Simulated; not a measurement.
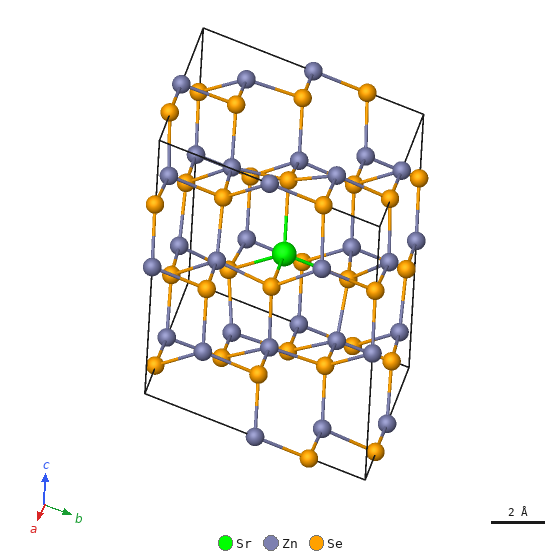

Crystal structure, ball-and-stick style, seen from a general direction. The lines enclose the supercell; boundary atoms appear with their images. The host is ZnSe, in a cell of 32 sites, and the cell is neutral.

Spot the defect.

Strontium on a zinc site (a substitutional impurity). It is bonded to four Se in a tetrahedral arrangement at about 2.8 Å.

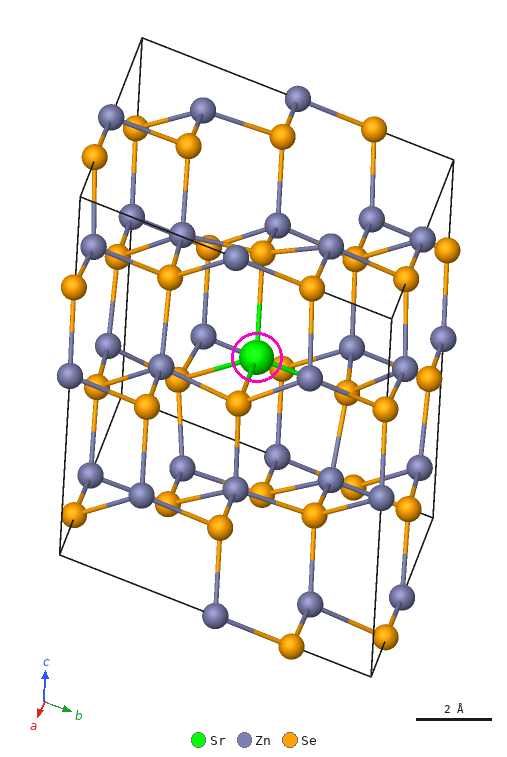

The same cell with a ring at the defect's site.

The atoms were relaxed in the host's cell with DFT PBEsol, scalar-relativistic, plane waves, PAW.

The PBEsol relaxation behind this (32 atoms in its input) took 49 s of wall time on 8 threads of Arm Neoverse V1, with a peak memory of 2.2 GiB. The machine was shared with other jobs. The program was a development build.
